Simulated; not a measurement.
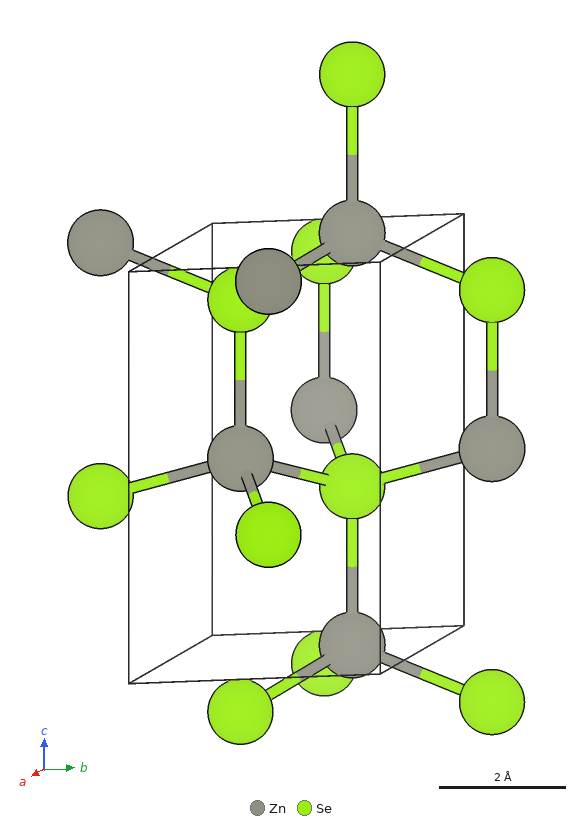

This ball-and-stick model is shown slightly off an axis. One conventional unit cell is outlined, and atoms on its boundary appear in each equivalent place. The first bonded neighbours in the surrounding cells are also shown.

ZnSe, space group P6_3mc (No. 186), a = 4.10 Å, b = 4.10 Å, c = 6.73 Å, α = 90.00°, β = 90.00°, γ = 120.00°.

All computed values are from DFT PBEsol, scalar-relativistic, plane waves, PAW. Settings: wavefunction cutoff 420 eV, a 9×9×4 mesh of k-points, Gaussian smearing of 0.05 eV, no spin polarisation.

### Classify it as metallic or gapped, with the value.

A semiconductor at this level, with a gap of 0.95 eV on the k-mesh (the true edges may lie between mesh points, so the gap can be somewhat smaller).

### Is the cell compressed or stretched against its equilibrium volume?

The computed pressure is -4.6 GPa (stretched: it would shrink). The stress isn't hydrostatic: its largest component is 5.2 GPa in size.

Its origin is a structure as deposited in the Crystallography Open Database. The cell was then strained or its atoms displaced on purpose. It was run through an electronic-structure code as a DFT input.

At this level of theory the cell isn't at rest (stretched, at -5 GPa), so its distances can differ from those at equilibrium, the more so the softer the solid.

Cost: the PBEsol single point behind this (4 atoms in its input) took 11 s on one thread (processor not recorded). The program was a development build.
